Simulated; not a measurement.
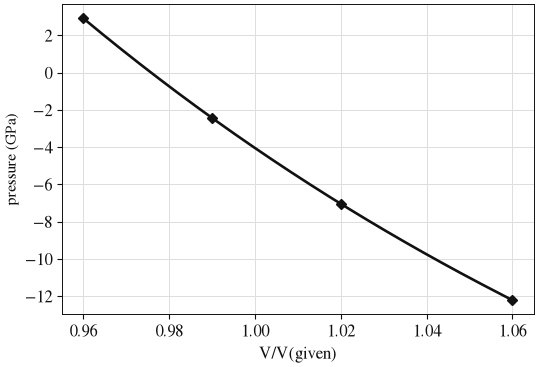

Figure. Pressure against V/V(given) for YB₂, space group P6/mmm (No. 191).

V(given) is 12.12 Å³/atom.

The pressure falls from 2.9 GPa at V/V(given) 0.96 to −12.2 GPa at 1.06, and changes sign near 0.98.

Computed with an electronic-structure code: periodic Kohn-Sham DFT of a crystal at fixed atoms, scaled to the stated factor times the given cell; pressure positive in compression. Level: PBEsol.

method all-electron PAW; relativity scalar; k mesh 11×11×9; occupations Fermi–Dirac; smearing width 0.03 eV; nucleus Gaussian.

Cell as given: a = 3.304 Å, b = 3.304 Å, c = 3.846 Å, α = 90.00°, β = 90.00°, γ = 120.00°; 3 atoms.

Note: no gap: field gradients move with the k mesh; the atomic fractions, and in a volume scan the shape, are frozen while scaling, which makes layered, chain and framework solids too stiff.

Run times: 4 timed runs behind this (inputs of 3 atoms) took 6.4 to 6.5 s of wall time each, on one thread of Arm Neoverse V2. The hosts were shared, and the program was a development build.
